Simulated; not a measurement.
## Single-point calculation, with input and output: Hf3N2 (part 1 of 2)

System: Hf3N2 (slab, 10 atoms in the cell).
Method: DFT PBEsol, scalar-relativistic, plane waves, PAW, no spin polarisation.

The structure derives from a Materials Project entry. It belongs to a series of runs on one base structure; here: (0 0 1) slab cut from the bulk. Figures and captions count atoms from 1; the log counts them from 0 in places.

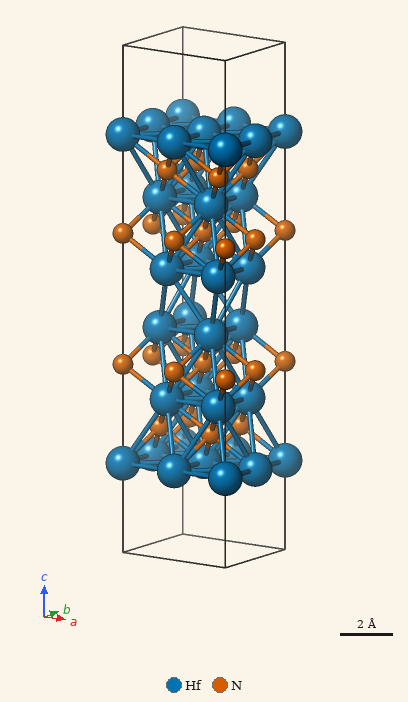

Fig. 1: The structure as given in the input (ball-and-stick view of the 2 × 2 repeat of the cell, with the vacuum cut short, seen slightly off an axis). An atom can appear more than once, as a periodic image. Near neighbours in the periodic cell (some may lie outside the picture): Hf has 9 Hf at 3.18 to 3.19 Å and 3 N at 2.26 Å; N has 6 Hf at 2.25 to 2.26 Å; Hf has 12 Hf at 3.18 to 3.19 Å and 6 N at 2.25 Å; Hf has 12 Hf at 3.12 to 3.19 Å and 3 N at 2.26 Å.

### The input
```yaml
crystal:
  lattice:
    - [3.1933492915, 0.0, 0.0]
    - [-1.5966746458, 2.7655216096, 0.0]
    - [0.0, 0.0, 27.9023577057]
  atoms:
    - { symbol: Hf, position: [0.0, 0.0, 0.2687944897] }
    - { symbol: "N", position: [0.3333333333, 0.6666666667, 0.3158455487] }
    - { symbol: Hf, position: [0.6666666667, 0.3333333333, 0.3618720928] }
    - { symbol: "N", position: [0.0, 0.0, 0.407898637] }
    - { symbol: Hf, position: [0.3333333333, 0.6666666667, 0.454949696] }
    - { symbol: Hf, position: [0.6666666667, 0.3333333333, 0.545050304] }
    - { symbol: "N", position: [0.0, 0.0, 0.592101363] }
    - { symbol: Hf, position: [0.3333333333, 0.6666666667, 0.6381279072] }
    - { symbol: "N", position: [0.6666666667, 0.3333333333, 0.6841544513] }
    - { symbol: Hf, position: [0.0, 0.0, 0.7312055103] }
basis:
  ecutwfc: 420
kpoints:
  mp_grid: { grid: [12, 12, 1] }
hamiltonian:
  xc: pbesol
scf:
  occupations: { method: gaussian, width: 0.1 }
output:
  forces: true
  stress: true
  eigenvalues: true
  write_density: true
  write_potential: true
  elf: true
  volumetric_format: npy
efield:
  axis: 3
  dipole_correction: true
  ramp_width: 0.04
```

Launch command:
```bash
dft run input.yaml --threads 1 --pin off --max-ram 2560MiB --backend cpu --events-out ev --progress --plain --runs-dir out
```

### Log
```
Engine: dft, x86_64-unknown-linux-gnu
Pseudopotentials: kind: paw
Pseudopotential: Hf, paw, valence charge 26, recommended cutoff 420 eV (normal), Hf.paw
Pseudopotential: N, paw, valence charge 5, recommended cutoff 420 eV (normal), N.paw
Functional definition: PBEsol
  exchange = pbesol_x
  correlation = pbesol_c
Crystal: 10 atoms, lattice volume = 246.413 Å³
Basis set: ecut = 420 eV, 4905 PW (Γ), exchange–correlation on 48×48×384 points (8 copies of the dense FFT grid, shifted against one another)
Bands: 106, of which v1, the nominal top of the filled ones, is band 88 counted from 1 (87 counted from 0)
Symmetry: 6 space group operations
k-points: 19 of 144 (time reversal used)
Non-local potential: Hf, projectors of the file, l = 0: 3, l = 1: 2, l = 2: 2, l = 3: 3
Non-local potential: N, projectors of the file, l = 0: 2, l = 1: 2, l = 2: 1
PAW form: soft (Blöchl's): semilocal exchange-correlation on the pseudo side does not see the compensation charge
PAW frozen core: Hf, regenerated for the run's functional, and the local potential with it (the file was generated under x = pbe(κ = 0.804, μ = 0.2195149727645171), c = pbe(β = 0.06672455060314922))
PAW frozen core: N, regenerated for the run's functional, and the local potential with it (the file was generated under x = pbe(κ = 0.804, μ = 0.2195149727645171), c = pbe(β = 0.06672455060314922))
PAW one-centre angular grid: Hf, 590 points (default); XC on 64 Gauss nodes
PAW one-centre angular grid: N, 110 points (default); XC on 64 Gauss nodes
Initial density: superposition of atomic densities (neutral atoms: chi_scale 0, normalization atom), corrected by the library's trained network
Initial wavefunctions: pseudopotential atomic-orbital guess
Functional: x = pbesol(κ = 0.804, μ = 0.12345679012345678), c = pbesol(β = 0.046)
SCF iter   1: F=—  HF=-95115.280479 eV  |F-HF|=—  |Δ(HF+E_count)|=         —  Δρ=1.09e-2  dr2=1.26e1  ethr=1.77e-3  p=0.000 e·Å  D=3.81e-13 V/Å  ΔV_dip=-0.00 eV  dr2_dipole=6.76e-6  V_vac-E_F(+/−)=5.44/5.44 eV  ⟨swp⟩=6.3  Hψ=7538  notcnv=0  defer=32
efield: sawtooth ramp at fractional position 0.9800 (placed from the atoms, in the widest stretch of the axis that holds none; the zero of the levels goes with the place), width 0.0400; the density the first Hamiltonian is built on has a dipole p = 0.000 e·Å; the dipole correction subtracts the counter field D = 3.81e-13 V/Å, which shifts the + side's vacuum level by -0.00 eV against the − side's; the planar-averaged density in the ramp window peaks in size at 5.3e-5 e/Å³
preconditioner: auto → LDOS  [metal: Δε(μ)=0.021 eV  Ē_g=17.698 eV  σ=0.100 eV  W_gap=0.11  n_scr=88 (ndim 8)  ℏωp=30.3 eV  f_vac=0.415  D(μ)=6.07/eV (n_scr^D=18)  β→1.0]
SCF iter   2: F=—  HF=-95114.980826 eV  |F-HF|=—  |Δ(HF+E_count)|=   3.00e-1  Δρ=5.70e-3  dr2=2.06e-1  ethr=1.77e-3  p=-0.000 e·Å  D=-9.33e-6 V/Å  ΔV_dip=0.00 eV  dr2_dipole=1.49e-5  V_vac-E_F(+/−)=4.75/4.75 eV  ⟨swp⟩=2.1  Hψ=2548  notcnv=0  defer=208
SCF iter   3: F=—  HF=-95114.964967 eV  |F-HF|=—  |Δ(HF+E_count)|=   1.59e-2  Δρ=3.77e-3  dr2=8.06e-2  ethr=1.17e-4  p=-0.000 e·Å  D=-8.73e-8 V/Å  ΔV_dip=0.00 eV  dr2_dipole=5.77e-7  V_vac-E_F(+/−)=4.69/4.69 eV  ⟨swp⟩=2.2  Hψ=3517  notcnv=0  defer=208
SCF iter   4: F=—  HF=-95114.951032 eV  |F-HF|=—  |Δ(HF+E_count)|=   1.39e-2  Δρ=7.77e-4  dr2=2.71e-3  ethr=4.58e-5  p=0.000 e·Å  D=2.05e-7 V/Å  ΔV_dip=-0.00 eV  dr2_dipole=4.52e-7  V_vac-E_F(+/−)=4.66/4.66 eV  ⟨swp⟩=2.1  Hψ=3644  notcnv=0  defer=210
SCF iter   5: F=—  HF=-95114.950458 eV  |F-HF|=—  |Δ(HF+E_count)|=   5.75e-4  Δρ=2.56e-4  dr2=4.83e-4  ethr=1.54e-6  p=0.000 e·Å  D=6.66e-7 V/Å  ΔV_dip=-0.00 eV  dr2_dipole=4.40e-8  V_vac-E_F(+/−)=4.64/4.64 eV  ⟨swp⟩=3.1  Hψ=3796  notcnv=0  defer=210
SCF iter   6: F=—  HF=-95114.950467 eV  |F-HF|=—  |Δ(HF+E_count)|=   9.74e-6  Δρ=1.23e-4  dr2=3.51e-4  ethr=2.74e-7  p=0.000 e·Å  D=6.89e-7 V/Å  ΔV_dip=-0.00 eV  dr2_dipole=3.29e-10  V_vac-E_F(+/−)=4.62/4.62 eV  ⟨swp⟩=2.6  Hψ=3225  notcnv=0  defer=210
SCF iter   7: F=—  HF=-95114.950460 eV  |F-HF|=—  |Δ(HF+E_count)|=   7.29e-6  Δρ=7.13e-5  dr2=3.15e-5  ethr=1.99e-7  p=0.000 e·Å  D=4.72e-7 V/Å  ΔV_dip=-0.00 eV  dr2_dipole=2.84e-10  V_vac-E_F(+/−)=4.61/4.61 eV  ⟨swp⟩=2.0  Hψ=2265  notcnv=0  defer=210
SCF iter   8: F=—  HF=-95114.950424 eV  |F-HF|=—  |Δ(HF+E_count)|=   3.55e-5  Δρ=2.74e-5  dr2=9.56e-6  ethr=1.79e-8  p=0.000 e·Å  D=2.58e-7 V/Å  ΔV_dip=-0.00 eV  dr2_dipole=1.66e-11  V_vac-E_F(+/−)=4.60/4.60 eV  ⟨swp⟩=2.5  Hψ=3166  notcnv=0  defer=210
SCF iter   9: F=—  HF=-95114.950427 eV  |F-HF|=—  |Δ(HF+E_count)|=   2.08e-6  Δρ=8.78e-6  dr2=5.61e-7  ethr=5.43e-9  p=0.000 e·Å  D=6.65e-8 V/Å  ΔV_dip=-0.00 eV  dr2_dipole=2.96e-13  V_vac-E_F(+/−)=4.60/4.60 eV  ⟨swp⟩=2.9  Hψ=3288  notcnv=0  defer=210
SCF iter  10: F=—  HF=-95114.950426 eV  |F-HF|=—  |Δ(HF+E_count)|=   3.82e-8  Δρ=4.77e-6  dr2=1.06e-7  ethr=1.00e-12  p=0.000 e·Å  D=1.83e-8 V/Å  ΔV_dip=-0.00 eV  dr2_dipole=1.34e-12  V_vac-E_F(+/−)=4.60/4.60 eV  ⟨swp⟩=9.2  Hψ=32864  notcnv=0
SCF iter  11: F=-95114.950427 eV  HF=-95114.950427 eV  |F-HF|=1.46e-7  |Δ(HF+E_count)|=   6.55e-8  Δρ=2.41e-6  dr2=2.08e-8  ethr=5.68e-11  p=-0.000 e·Å  D=-9.52e-10 V/Å  ΔV_dip=0.00 eV  dr2_dipole=2.78e-12  V_vac-E_F(+/−)=4.60/4.60 eV  ⟨swp⟩=11.7  Hψ=17491  notcnv=0
SCF 1 converged in 11 iterations: F = -95114.950427 eV  dr2 = 2.08e-8
  greatest PAW one-centre occupation: 0.998 electrons in one spin orbital (limit 2), on the Hf atom at site 9 (counted from 0), in its partial waves of l = 3
```

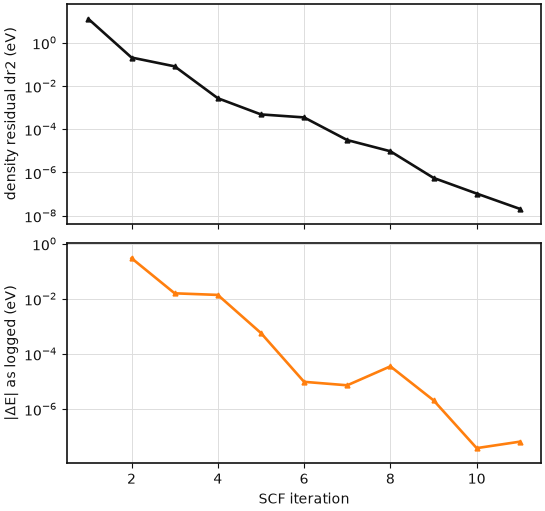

Fig. 2: Convergence of the self-consistent field: density residual dr2 and size of the energy change against the SCF iteration. The residual falls at every step.

```
WARN: The output density's exchange-correlation potential varies sharply where the density is thin. Do not read a vacuum level from v_tot or v_xc, or from such a field of the output density. On a cell that repeats whose density bears no net charge and no dipole along the vacuum's axis use v_es (v_loc + v_h of the components); under efield.dipole_correction with no amplitude use v_es + v_field, which holds any external_charges[].barrier, or the levels of the report's work_function block, which leave it out; under a non-zero efield.amplitude the vacuum is tilted and has no level; on a cell that repeats and bears such a dipole with no correction it is tilted too, and efield.dipole_correction with no amplitude gives each side of its ramp a level where efield: is served; in a cell that repeats whose density bears a net charge (total_charge, or a fill off its count) it is curved and has none; of a slab under crystal.periodic whose density bears no net charge use v_es, which has a level on each side, short of where the two are joined; of another it falls or rises all the way out and has none; of a slab beside external_charges read slab_vacuum_level instead, which it has where they leave it neutral. The grid or the basis barely resolves most such structure, and the values can differ between equally converged runs; as a rule a tighter scf.convergence.dr2_threshold does not remove it. Where the density itself ripples (under the LDA too) a higher basis.ecutwfc lessens it. The files hold the spikes' plane waves up to the density's cutoff. Files: v_tot_of_output_density and the like, and their columns of v_z.tsv (output.write_potential); v_xc_of_output_density and the like, and their columns of v_comp_z.tsv (output.write_potential_components). Measured: with its Gaussian average of σ = 0.25 Å subtracted twice, the exchange-correlation potential is over 0.1 eV at 604 of the grid points where the equally averaged density (valence and model cores) is under 1e-3 e/Å³, and 0.433 eV at the most among them, at an averaged density of 1.1e-7 e/Å³. The input density's (outcome.potential() and, of a run that writes arrays, v_tot and v_xc) is over 0.1 eV, so measured, at 717 points of its own thin density, 0.192 eV at the most. See output.write_potential in the manual, Limitations
SCF converged after 11 iterations
Free energy (F): -95114.950427 eV
Harris-Foulkes:  -95114.950427 eV  (|F-HF|=1.46e-7)
Internal energy: -95114.913739 eV  (E = F + TS)
E sigma→0 (E₀):  -95114.932083 eV
Entropy (-TS):   -0.036688 eV (-3.669 meV/atom)
Fermi energy:    10.291259 eV
Dipole field:    D = 0.000002 V/Å  (p = 0.000003 e·Å, saw-weighted, corrected)
Work function:   Φ+ = 4.5946 eV   Φ− = 4.5945 eV
Levels:          The Fermi level and band energies are counted from a zero that moves with the ramp; work functions are not
--- Per-component energies (eV) ---
  E_band       = -1316.936846
  E_kinetic    = 3067.666914
  E_local      = -337021.059367  (includes V_loc(G=0)·N_el)
  E_nonlocal   = -7248.549664
  E_hartree    = 166672.145579
  E_xc         = -2026.822210
  E_vxc        = -1903.701745  (∫ρ·V_xc dr)
  E_paw        = -41331.828529  (= ΣΔE_a)
  E_vpaw       = 8444.486217  (= ΣTr[D̂ρ^β])
  E_aug_tail   = 0.000365  (compensation charges beyond the density's cutoff)
  E_efield     = 0.000000  (sawtooth field / dipole correction)
  E_vefield    = 0.000000  (∫n·V_field dr)
  E_ewald      = 122765.914228
  E_core_change = 7.618945  (= ΣΔE_core)
  E_smearing   = -0.036688  (= −TS)
  E_closure    = 0.000000  (closes the sum)
  Σ components = -95114.950427   (vs F -95114.950427, Δ=0.00e0)
--- Forces (eV/Å), atoms counted from 1 ---
  atom   1  Hf    -0.00000000     0.00000000     0.41270362
  atom   2  N      0.00000000     0.00000000    -0.05351131
  atom   3  Hf    -0.00000000     0.00000000    -0.54799215
  atom   4  N      0.00000000    -0.00000000    -0.01674756
  atom   5  Hf     0.00000000     0.00000000     0.33403573
  atom   6  Hf    -0.00000000     0.00000000    -0.33403581
  atom   7  N     -0.00000000     0.00000000     0.01674736
  atom   8  Hf     0.00000000     0.00000000     0.54799195
  atom   9  N      0.00000000    -0.00000000     0.05351127
  atom  10  Hf     0.00000000    -0.00000000    -0.41270372
  max |Σ_I F_I| component: 6.21e-7 eV/Å
--- Stress (GPa, compression-positive) ---
       -2.570516       0.000000       0.000000
        0.000000      -2.570516       0.000000
        0.000000      -0.000000      -0.848774
  P = ⅓ Tr σ = -1.9966 GPa (-19.966 kbar)
--- Band table (eV; the first three rows and the last of 19) ---
```

Cost: the PBEsol single point behind this (10 atoms in its input) took 55 s of wall time on one thread of Intel Xeon 6975P-C (Granite Rapids), with a peak memory of 0.71 GiB. The host was shared with other jobs. The program was a development build.
